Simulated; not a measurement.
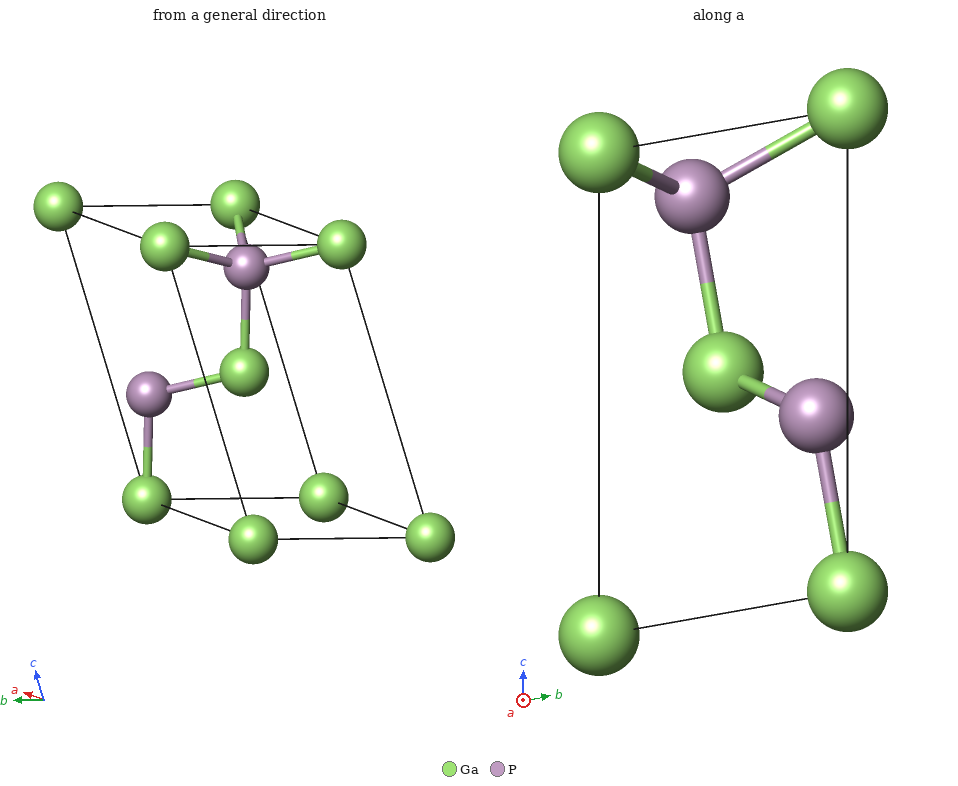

A ball-and-stick rendering, viewed from a general direction and along the a axis. The box is the unit cell; atoms on or close to its faces, edges and corners are drawn wherever they repeat.

Bonding distances used: Ga–P up to 2.97 Å (cut-off distances).

Determine the stoichiometry.

GaP. The cell holds 2 Ga, 2 P, counting shared atoms by their share.

What is the coordination of P?

Four Ga in a tetrahedral arrangement.

What is the topology of the bonding, in broad terms?

The bonds build a three-dimensional framework.

It goes back to a structure as deposited in the Crystallography Open Database. It is drawn as it came out of a relaxation with DFT r2SCAN, scalar-relativistic, plane waves, PAW.

Timing: the r2SCAN cell relaxation behind this (4 atoms in its input) took 6.2 min on one thread of Intel Xeon at 2.5 GHz (Skylake/Cascade Lake), with a peak memory of 0.64 GiB. The host was shared, so the time is rough. The program was a development build.
